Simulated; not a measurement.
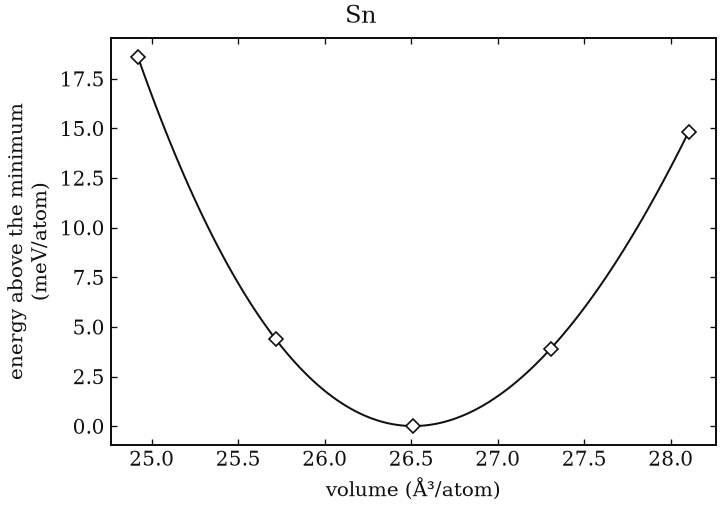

The figure shows the energy above the minimum against volume for Sn, space group I4/mmm (No. 139).

Structure:
```
CELL_PARAMETERS angstrom
-1.61733 1.61733 2.53388
1.61733 -1.61733 2.53388
1.61733 1.61733 -2.53388
ATOMIC_POSITIONS crystal
Sn 0.00000 0.00000 0.00000
```

How it was computed, with an electronic-structure code: third-order Birch-Murnaghan fit to density functional energies at scaled volumes of the given relaxed cell, shape and atoms relaxed at each volume; energies count from the fitted minimum; plane waves with PAW datasets, Γ-centred k mesh. Level: PBEsol, no spin polarisation.

| setting | value |
| --- | --- |
| wave cutoff | 420 eV |
| k mesh | 18×18×18 |
| occupations | Gaussian |
| smearing width | 0.1 eV |

From this curve and the settings, what does the calculation give for the pressure at the same points?

The pressure falls from 3.96 GPa at volume 24.921 Å³/atom to −2.82 GPa at 28.103 Å³/atom, and changes sign near 26.51 Å³/atom.

```
volume (Å³/atom)  pressure (GPa)
          24.921            3.96
          25.717            1.82
          26.512            0.00
          27.307           -1.53
          28.103           -2.82
```

Wall time of the runs, where recorded: PBEsol cell relaxation, 20 s; PBEsol fixed-volume relaxation (4 runs), 21 to 27 s each. They ran on one thread of Intel Xeon Platinum 8259CL (Skylake/Cascade Lake). This isn't a like-for-like benchmark. The hosts were shared with other jobs. The program was a development build.
